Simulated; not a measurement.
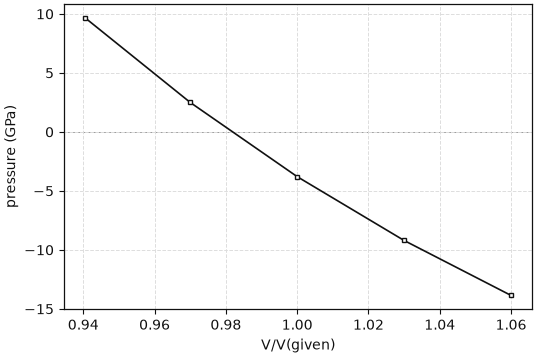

**Figure.** Pressure against V/V(given) for Ta, space group Im-3m (No. 229).

V(given) is 18.01 Å³/atom.

The pressure falls from 9.7 GPa at V/V(given) 0.941 to −13.9 GPa at 1.060, and changes sign near 0.982. The volume at zero pressure from a fit of the pressures is 17.7 Å³/atom. The bulk modulus from that fit is 210 GPa.

How it was computed, with an electronic-structure code: periodic Kohn-Sham DFT of a crystal at fixed atoms, scaled to the stated factor times the given cell; pressure positive in compression. Level: PBEsol.

| setting | value |
| --- | --- |
| method | frozen-core PAW |
| relativity | scalar |
| k mesh | 17×17×17 |
| occupations | Fermi–Dirac |
| smearing width | 0.08 eV |
| wave cutoff | 420 eV |
| PAW set | soft_2 |

The given structure:
```cif
data_structure
_symmetry_space_group_name_H-M 'P 1'
_symmetry_Int_Tables_number 1
_cell_length_a 2.8601
_cell_length_b 2.8601
_cell_length_c 2.8601
_cell_angle_alpha 109.471
_cell_angle_beta 109.471
_cell_angle_gamma 109.471
_cell_volume 18.01
loop_
_atom_site_label
_atom_site_type_symbol
_atom_site_fract_x
_atom_site_fract_y
_atom_site_fract_z
_atom_site_occupancy
Ta1 Ta 0.00000 0.00000 0.00000 1
```

Note: PAW files made with PBE; no spin-orbit coupling on heavy atoms.

Time and hardware: 5 timed runs behind this took 2.5 to 17 s of wall time each (median 3.3 s), on one thread of Intel Xeon Platinum 8488C (Sapphire Rapids). Launch command: `dft run input.yaml --threads 1 --pin off --max-ram 3072MiB --backend cpu --events-out ev --progress --plain --runs-dir out`. The hosts were shared with other jobs. The program was a development build.
